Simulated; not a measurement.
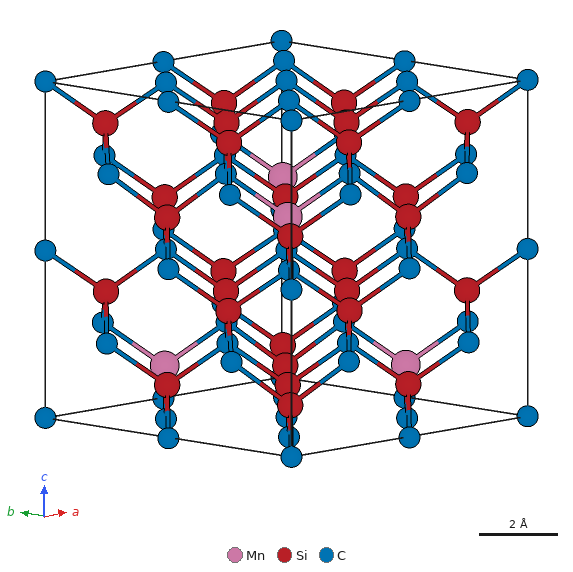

Starting structure of a defect cell of composition MnSi7C8 (cell charge +1). A ball-and-stick model of the conventional cell (4 times the calculation's cell), seen from a free direction. Lengths and directions refer to the drawn axes.

Case: Mn on a Si site (d), charge +1, atoms relaxed at the host's cell.

The calculation used an electronic-structure code, DFT PBE, scalar-relativistic, plane waves, PAW.

Input
```yaml
crystal:
  lattice:
    - [0.0, 4.3797259415, -4.3797259415]
    - [4.3797259415, 4.3797259415, 0.0]
    - [4.3797259415, 0.0, -4.3797259415]
  atoms:
    - { symbol: Mn, position: [0.375, 0.375, 0.375], spin: 4.0 }
    - { symbol: Si, position: [0.3737741946, 0.8762258054, 0.3737741946] }
    - { symbol: Si, position: [0.8762258054, 0.3737741946, 0.3737741946] }
    - { symbol: Si, position: [0.8762258054, 0.8762258054, 0.3737741946] }
    - { symbol: Si, position: [0.3737741946, 0.3737741946, 0.8762258054] }
    - { symbol: Si, position: [0.3737741946, 0.8762258054, 0.8762258054] }
    - { symbol: Si, position: [0.8762258054, 0.3737741946, 0.8762258054] }
    - { symbol: Si, position: [0.875, 0.875, 0.875] }
    - { symbol: C, position: [0.5033433636, 0.5033433636, -0.0100300909] }
    - { symbol: C, position: [0.5002106214, -7.02071e-05, -7.02071e-05] }
    - { symbol: C, position: [0.9999297929, 0.5002106214, -7.02071e-05] }
    - { symbol: C, position: [0.9999297929, -7.02071e-05, -7.02071e-05] }
    - { symbol: C, position: [0.5033433636, 0.5033433636, 0.5033433636] }
    - { symbol: C, position: [0.5033433636, -0.0100300909, 0.5033433636] }
    - { symbol: C, position: [0.9899699091, 0.5033433636, 0.5033433636] }
    - { symbol: C, position: [0.9999297929, -7.02071e-05, 0.5002106214] }
  host:
    lattice:
      - [0.0, 2.1898629708, 2.1898629708]
      - [2.1898629708, 0.0, 2.1898629708]
      - [2.1898629708, 2.1898629708, 0.0]
    atoms:
      - { symbol: Si, position: [0.25, 0.25, 0.25] }
      - { symbol: C, position: [0.0, 0.0, 0.0] }
total_charge: 1
basis:
  ecutwfc: 420
  xc_grid: 2
kpoints:
  mp_grid: { grid: [3, 3, 3], shift: [0.0, 0.0, 0.0] }
hamiltonian:
  xc: pbe
scf:
  occupations: { method: gaussian, width: 0.01 }
output:
  forces: true
  stress: false
  eigenvalues: true
  populations: true
  charged_corrections:
    defect_position: [0.375, 0.375, 0.375]
    epsilon: [[10.3878, 0.0, 0.0], [0.0, 10.3878, 0.0], [0.0, 0.0, 10.3878]]
  write_density: true
  write_potential: true
  elf: true
  volumetric_format: npy
magnetization:
  spin_polarized: true
relax:
  adjacent_minimum: "off"
  f_tol: 0.025
  max_steps: 45
```

Launched with:
```bash
dft run input.yaml --threads 4 --pin off --max-ram 8192MiB --backend cpu --events-out ev --progress --plain --runs-dir out
```

Question: Where does the relaxation end?

Answer: After 2 accepted moves (3 points after the start) the energy has fallen by 0.128 eV per cell of the calculation. The largest force component goes from 1 to 0.02 eV/Å. 1 step only repeated the SCF at the same geometry. The largest moves, 0.029 Å, are those of C9, C13, C14 and C15. C15 goes along [−1 1 −1]. Largest moves by element: C 0.029 Å, Si 0.029 Å. Mn stays in place. The cell doesn't change. Near-neighbour distances that change, for instance: Mn1–C13 1.947 → 1.918 Å, Si2–C13 1.887 → 1.913 Å, Si2–C10 1.891 → 1.875 Å.

Limits of the set-up: the periodic images lie only 6.2 Å apart, so the values are limited by the cell's size; the cell is charged, on a uniform background, and energies carry no finite-size correction.

Cost: the PBE relaxation behind this (16 atoms in its input) took 12 s (wall time) on 4 threads of AMD EPYC 7R43 (Zen 3), with a peak memory of 0.63 GiB. The machine was shared, and the program was a development build.
